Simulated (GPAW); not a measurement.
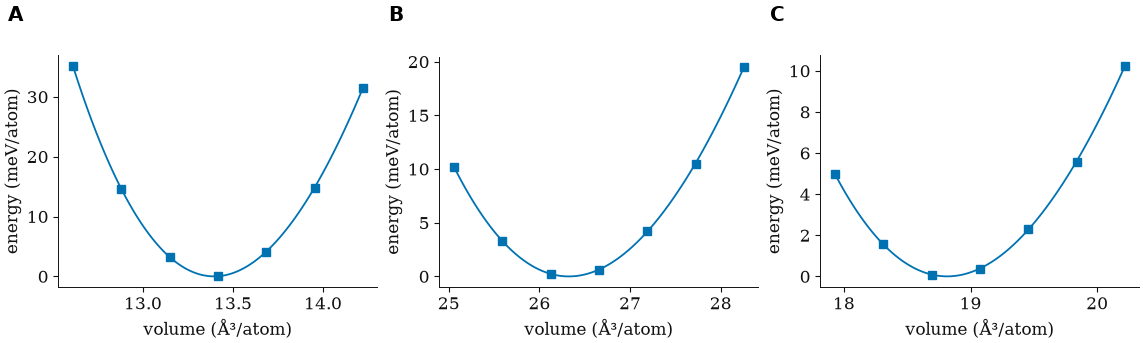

Each panel shows the energy against volume for one of these solids: KF, Fm-3m (No. 225); Si₂Mo, I4/mmm (No. 139); Sn₃Se, Pm-3m (No. 221).

Method: PAW DFT in plane waves, on a grid or in atomic orbitals, no spin polarisation; energies at scaled volumes of the given cell, shape and fractions fixed, counted from the fit's minimum, third-order Birch-Murnaghan fit (GPAW 26.7.0). Level: r2SCAN.

**Match the panels to the solids.**

A is Si₂Mo (energy from 0.02 meV/atom to 35.16 meV/atom, V0 13.39 Å³/atom, B0 220 GPa); B is Sn₃Se (energy from 0.23 meV/atom to 19.50 meV/atom, V0 26.32 Å³/atom, B0 49.5 GPa); C is KF (energy from 0.09 meV/atom to 10.24 meV/atom, V0 18.82 Å³/atom, B0 35.3 GPa).

For KF, limits of the calculation: the fit and the printed pressures may not fully agree, or the minimum may lie near the end of the range.

For Si₂Mo, limits of the calculation: the fit and the printed pressures may not fully agree, or the minimum may lie near the end of the range; the atomic fractions, and in a volume scan the shape, are frozen while scaling, which makes layered, chain and framework solids too stiff.

For Sn₃Se, limits of the calculation: the fit and the printed pressures may not fully agree, or the minimum may lie near the end of the range.

Run times: 3 timed runs behind this (r2SCAN equation of state; inputs of 2 to 4 atoms) took 6.6 to 25 min of wall time each, on 1 to 4 threads or MPI ranks of various Arm Neoverse and Intel Xeon processors. The hosts were shared, so the times are rough.
